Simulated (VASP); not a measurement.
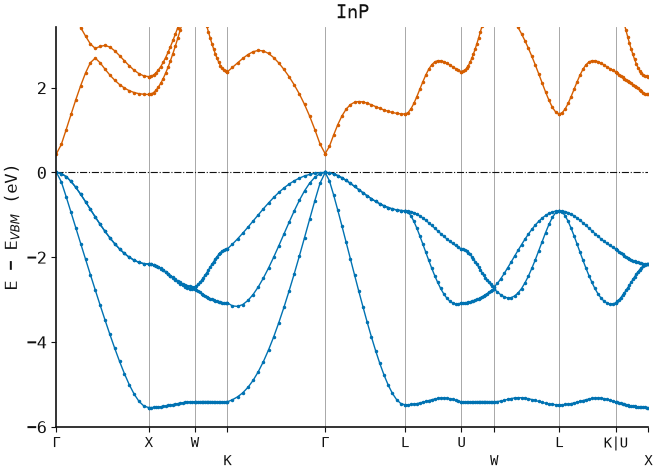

What does this figure show?

Band structure of zincblende InP, space group F-43m (No. 216), 2 atoms in the primitive cell (cubic a = 5.957 Å). VASP; PBE, VASP PAW PBE potentials, release 64 (In_d, P), no spin polarisation, no spin-orbit coupling, 6×6×6 k mesh, 520 eV cutoff. Energies are counted from the top of the valence band.

A semiconductor. The gap along this path is 0.44 eV and direct: both edges lie at Γ. Three bands meet at the valence-band top at Γ: it is triply degenerate (spin aside). The direct gaps are 4.00 eV at X, 4.18 eV at K and 4.18 eV at U.

Spin-orbit coupling is left out, which matters for In. LDA, GGA and most meta-GGA functionals understate gaps. The cell was derived from a database entry in an earlier step, so it needn't be the measured one.

Time and hardware: the PBE band structure behind this (2 atoms in its input) took 69 s of wall time on one MPI rank of Intel Xeon Platinum 8259CL (Skylake/Cascade Lake). Launch command: `mpirun -np 1 vasp_std > vasp.out`. The host was shared, so the time is rough.
